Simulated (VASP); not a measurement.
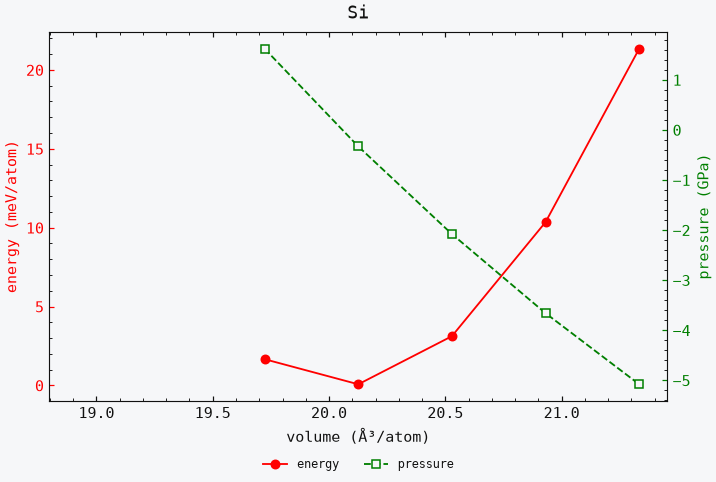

The picture above shows the energy and pressure against volume for Si, space group P6_3/mmc (No. 194).

Starting cell:
```xyz
4
Lattice="3.8313 0.0000 0.0000 -1.9157 3.3180 0.0000 0.0000 0.0000 6.3326" Properties=species:S:1:pos:R:3 pbc="T T T"
Si    1.9157    1.1060    5.9336
Si    0.0000    2.2120    2.7673
Si    1.9157    1.1060    3.5653
Si    0.0000    2.2120    0.3990
```

Method: plane-wave DFT, no spin polarisation; energies at scaled volumes of the given cell, shape and fractions fixed, counted from the fit's minimum, third-order Birch-Murnaghan fit (VASP 6.6.1). Level: PBEsol.

```
       setting                                 value
        k mesh                                 8×8×4
   occupations                           Fermi–Dirac
smearing width                               0.05 eV
    potentials  VASP PAW PBE potentials, recommended
   wave cutoff                                520 eV
```

The points at volume 18.92 Å³/atom and 19.32 Å³/atom are left out of the plot. What values does the calculation give there?

```tsv
volume (Å³/atom)	energy (meV/atom)	pressure (GPa)
18.92	20.91	6.18
19.32	8.42	3.78
```

Note: the atomic fractions, and in a volume scan the shape, are frozen while scaling, which makes layered, chain and framework solids too stiff.

Wall time of the runs with 4 atoms in the input: PBEsol single point, 14 s; PBEsol equation of state (6 runs), 13 s to 1.7 min each. They ran on one MPI rank of Intel Xeon Platinum 8559C (Emerald Rapids). Launch command: `mpirun -np 1 vasp_std > vasp.out`. This isn't a like-for-like benchmark. The hosts were shared, so the times are rough.
